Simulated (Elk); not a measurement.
**Run report: TiS, single-point calculation**

- system: TiS (2 atoms in the cell)
- method: DFT, PBEsol, all-electron APW+lo, Dirac cores, scalar-relativistic bands; ground state, no spin polarisation (Elk 11.2.3 (patched build))

The structure derives from a Materials Project entry.

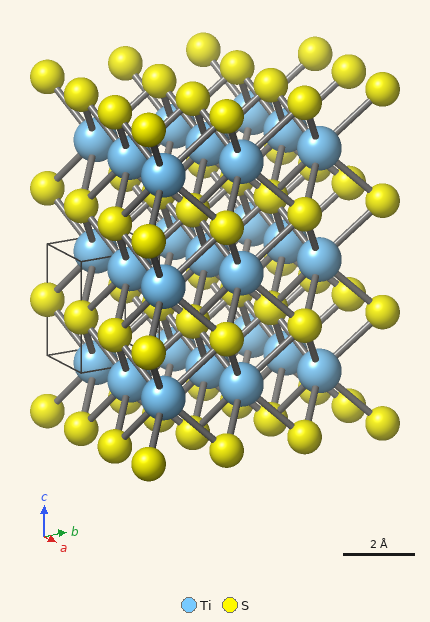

Fig. 1: The structure as given in the input (ball-and-stick view of the cell of the calculation, repeated 3 × 3 × 2, seen slightly off an axis; bonded neighbours outside the cell are drawn too).

**The input (elk.in)**
```
tasks
  0

xctype
  22

rgkmax
  7.5

gmaxvr
  14.0

lmaxapw
  9

lmaxo
  7

lmaxi
  2

nrmtscf
  1.5

lradstp
  4

nempty
  5

epspot
  1e-06

epsengy
  0.0001

maxscl
  150

swidth
  0.002

sppath
  './'

avec
  6.17405797945 0.00000000000 0.00000000000
  -3.08702898973 5.34689105465 0.00000000000
  0.00000000000 0.00000000000 6.07936631381

atoms
  2
  'Ti.in'
  1
  0.666666666667 0.333333333333 0.000000000000   0.000 0.000 0.000
  'S.in'
  1
  0.000000000000 0.000000000000 0.500000000000   0.000 0.000 0.000

ngridk
  10 10 8
```

Command:
```bash
OMP_NUM_THREADS=1 elk
```

**Standard output**
```
┌─────────────────────────────────┐
│ Elk code version 11.2.3 started │
└─────────────────────────────────┘

Info(readinput): the functional depends on the density's gradient
 twice the muffin-tin radial points are taken where nrmtscf is not given

┌──────────────────┐
│ Current task : 0 │
└──────────────────┘

Info(findsymcrys): atomic basis shift (lattice) :
  0.3333333333      0.6666666667       0.000000000
See GEOMETRY.OUT for new atomic positions

Warning(gndstate): core states of species 2 leak from the muffin-tin :   0.1805254310E-03

┌──────────────────┐
│ Elk code stopped │
└──────────────────┘
```

**INFO.OUT (set-up, first and last loops)**
```
┌─────────────────────────┐
│ Elk code version 11.2.3 │
└─────────────────────────┘

All units are atomic (Hartree, Bohr, etc.)

┌─────────────────────────────────────────────────┐
│ Ground-state run starting from atomic densities │
└─────────────────────────────────────────────────┘

Lattice vectors :
   6.174057979       0.000000000       0.000000000
  -3.087028990       5.346891055       0.000000000
   0.000000000       0.000000000       6.079366314

Reciprocal lattice vectors :
   1.017675138      0.5875550150      -0.000000000
   0.000000000       1.175110030       0.000000000
   0.000000000      -0.000000000       1.033526355

Unit cell volume      :    200.6921343
Brillouin zone volume :    1.235973768

Muffin-tin inner radius fraction :   0.1000000000E-01

Nuclei treated as point charges

Species : 1 (Ti)
 parameters loaded from : Ti.in
 name : titanium
 nuclear charge    :   -22.00000000
 electronic charge :    22.00000000
 atomic mass :    87256.20317
 muffin-tin radius :    2.250000000
 number of radial points in muffin-tin :    749
 inner part over the whole radius :   0.9354971776E-02
 number on inner part of muffin-tin    :    529
 approximate nuclear radius :   0.6805665174E-04
 number of mesh points to nuclear radius :    259
 atomic positions (lattice), magnetic fields (Cartesian) :
  1 :   0.00000000  0.00000000  0.00000000    0.00000000  0.00000000  0.00000000

Species : 2 (S)
 parameters loaded from : S.in
 name : sulphur
 nuclear charge    :   -16.00000000
 electronic charge :    16.00000000
 atomic mass :    58450.91931
 muffin-tin radius :    2.060000000
 number of radial points in muffin-tin :    597
 inner part over the whole radius :   0.9876599201E-02
 number on inner part of muffin-tin    :    421
 approximate nuclear radius :   0.6195814986E-04
 number of mesh points to nuclear radius :    200
 atomic positions (lattice), magnetic fields (Cartesian) :
  1 :   0.33333333  0.66666667  0.50000000    0.00000000  0.00000000  0.00000000

Total number of atoms per unit cell :    2
Total muffin-tin volume :    84.33057166
 ratio of muffin-tin to unit cell volume :   0.4201986888

Spin treatment :
 spin-unpolarised

Number of Bravais lattice symmetries :   24
Number of crystal symmetries         :   12
Crystal has no inversion symmetry
Complex Hermitian eigensolver will be used

k-point grid :     10    10     8
k-point offset :    0.000000000       0.000000000       0.000000000
k-point set is reduced with full crystal symmetry group
Total number of k-points :      110

Muffin-tin radius times maximum |G+k| :    7.500000000
 using average radius
Maximum |G+k| for APW functions       :    3.480278422
Maximum (1/2)|G+k|²                   :    6.056168948
Maximum |G| for potential and density :    14.00000000
Constant for pseudocharge density :    8
 order of it for each species :   15  15
 order of it for pair densities of each species (exact exchange by exxq0 0: 16) :   12  10
Radial integration step length :    4

G-vector grid sizes :     28    28    28
Number of G-vectors :     9333

Maximum angular momentum used for
 APW functions            :    9
 outer part of muffin-tin :    7
 inner part of muffin-tin :    2

Total nuclear charge    :   -38.00000000
Total core charge       :    20.00000000
Total valence charge    :    18.00000000
Total excess charge     :    0.000000000
Total electronic charge :    38.00000000

Effective Wigner radius, rₛ :    1.080320744

Number of empty states         :     10
Total number of valence states :     20
Total number of core states    :     20

Third-order local-orbitals added for an l without core states : T
Total number of local-orbitals :     33

Exchange-correlation functional :     22     0     0
 PBEsol, Phys. Rev. Lett. 100, 136406 (2008)
 gradient requirement :    1
 generalised gradient approximation (GGA)

Smearing type :    3
 Fermi-Dirac
Smearing width :   0.2000000000E-02
Effective electronic temperature (K) :    631.5500496

Mixing type :    3
 Broyden mixing, J. Phys. A: Math. Gen. 17, L317 (1984)

Kohn-Sham potential initialised from atomic data

┌──────────────────────────────┐
│ Self-consistent loop started │
└──────────────────────────────┘

┌─────────────────┐
│ Loop number : 1 │
└─────────────────┘

Energies :
 Fermi                       :     0.26091562598503
 sum of occupied eigenvalues :     -720.92989172120
 electron kinetic            :      1259.4029458005
 core electron kinetic       :      1178.9235221344
 Coulomb                     :     -2445.2568893472
 Coulomb potential           :     -1892.4278879049
 nuclear-nuclear             :     -223.47788300458
 electron-nuclear            :     -2557.1799562076
 Hartree                     :      335.40094986507
 Madelung                    :     -1499.0429453947
 xc potential                :     -87.904949616883
 exchange                    :     -64.345280649735
 correlation                 :     -1.8492905809221
 electron entropic           :    -0.10007460716250E-03
 total energy                :     -1252.0486148519

Charges :
 core                        :    20.00000000
 valence                     :    18.00000000
 interstitial                :    3.792262483
 muffin-tins (core leakage)
  species : 1 (Ti)
   atom 1                    :    19.89711996     ( -0.7423429356E-06)
  species : 2 (S)
   atom 1                    :    14.31061756     (  0.1847708078E-03)
 total in muffin-tins        :    34.20773752
 total calculated charge     :    37.99961851
 total charge                :    38.00000000
 error                       :   0.3814872161E-03

[... loops left out ...]

┌──────────────────┐
│ Loop number : 14 │
└──────────────────┘

Energies :
 Fermi                       :     0.36445338658535
 sum of occupied eigenvalues :     -717.23000164806
 electron kinetic            :      1261.0844090520
 core electron kinetic       :      1178.8816897057
 Coulomb                     :     -2446.3314531727
 Coulomb potential           :     -1891.6337272885
 nuclear-nuclear             :     -223.47788300458
 electron-nuclear            :     -2560.1727591380
 Hartree                     :      337.31918896989
 Madelung                    :     -1500.5145895284
 xc potential                :     -86.680683411533
 exchange                    :     -64.459610050609
 correlation                 :     -1.8502751858517
 electron entropic           :    -0.11753868277550E-03
 total energy                :     -1251.5570468959

Charges :
 core                        :    20.00000000
 valence                     :    18.00000000
 interstitial                :    3.698552635
 muffin-tins (core leakage)
  species : 1 (Ti)
   atom 1                    :    20.09368793     ( -0.7424406991E-06)
  species : 2 (S)
   atom 1                    :    14.20775943     (  0.1805254310E-03)
 total in muffin-tins        :    34.30144736
 total calculated charge     :    37.99954102
 total charge                :    38.00000000
 error                       :   0.4589811296E-03

┌──────────────────────────────┐
│ Self-consistent loop stopped │
└──────────────────────────────┘

Warning : core states of species 2 leak from the muffin-tin :   0.1805254310E-03

Wrote STATE.OUT
```

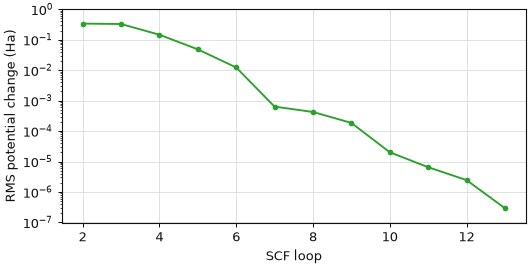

Fig. 2: Convergence of the self-consistent field: RMS potential change against the SCF loop. The residual falls at every step.

**Results in brief**

```csv
quantity,value
outcome,converged
space group (tolerance 0.01 Å),P-6m2 (187)
total energy,−1251.557047 hartree
Fermi energy,0.364453 hartree
hardware,"1 thread of Arm Neoverse V1, 112 GiB of memory available, shared host"
wall time,32 s
peak memory,0.06 GiB
```

Warnings of the run: core states of species 2 leak from the muffin-tin.
